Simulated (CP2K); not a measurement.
System: Pd (space group Fm-3m).

Method: DFT in Gaussian orbitals with a plane-wave density, no spin polarisation; energies at scaled volumes of the given cell, shape and fractions fixed, counted from the fit's minimum, third-order Birch-Murnaghan fit (CP2K 2026.2). All runs: no spin polarisation.

- k mesh: 12×12×12
- occupations: Fermi–Dirac
- smearing width: 0.05 eV
- density cutoff: 6803 eV

Settings that differ: PBEsol: potentials GTH-PBE-with-UZH-TZVP-basis; LDA: potentials GTH-PADE-with-UZH-TZVP-basis.

Predict the pressure against volume, with one curve for each functional. The cases: PBEsol; LDA.

The fitted equilibrium volumes, smallest first, are LDA 13.929, PBEsol 14.678 Å³/atom. The fitted bulk moduli, smallest first, are PBEsol 206.8, LDA 257.3 GPa. For PBEsol, the pressure falls from 13.78 GPa at volume 13.865 Å³/atom to −10.95 GPa at 15.635 Å³/atom, and changes sign near 14.68 Å³/atom. For LDA, the pressure falls from 1.19 GPa at volume 13.865 Å³/atom to −21.48 GPa at 15.635 Å³/atom, and changes sign near 13.93 Å³/atom.

PBEsol:
| volume (Å³/atom) | pressure (GPa) |
| --- | --- |
| 13.865 | 13.78 |
| 14.160 | 8.21 |
| 14.455 | 3.31 |
| 14.750 | −1.00 |
| 15.045 | −4.77 |
| 15.340 | −8.07 |
| 15.635 | −10.95 |

LDA:
| volume (Å³/atom) | pressure (GPa) |
| --- | --- |
| 13.865 | 1.19 |
| 14.160 | −4.03 |
| 14.455 | −8.59 |
| 14.750 | −12.54 |
| 15.045 | −15.97 |
| 15.340 | −18.93 |
| 15.635 | −21.48 |

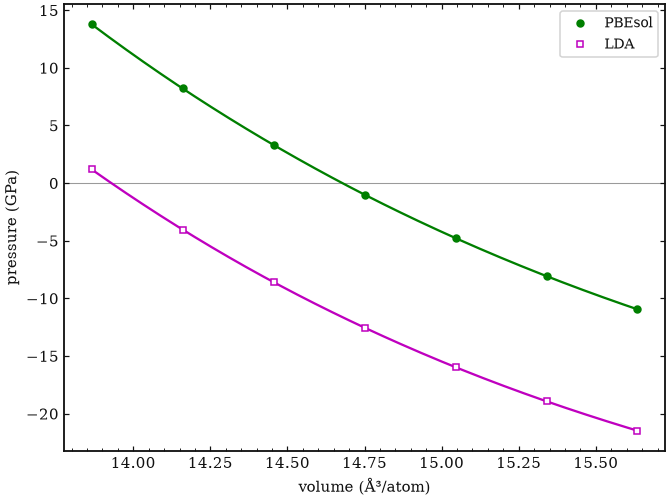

Wall time of the runs: LDA equation of state, 11 min on one thread of Intel Xeon 6975P-C (Granite Rapids); PBEsol equation of state, 16 min on one thread of Intel Xeon Platinum 8488C (Sapphire Rapids). This isn't a like-for-like benchmark. The hosts were shared with other jobs.
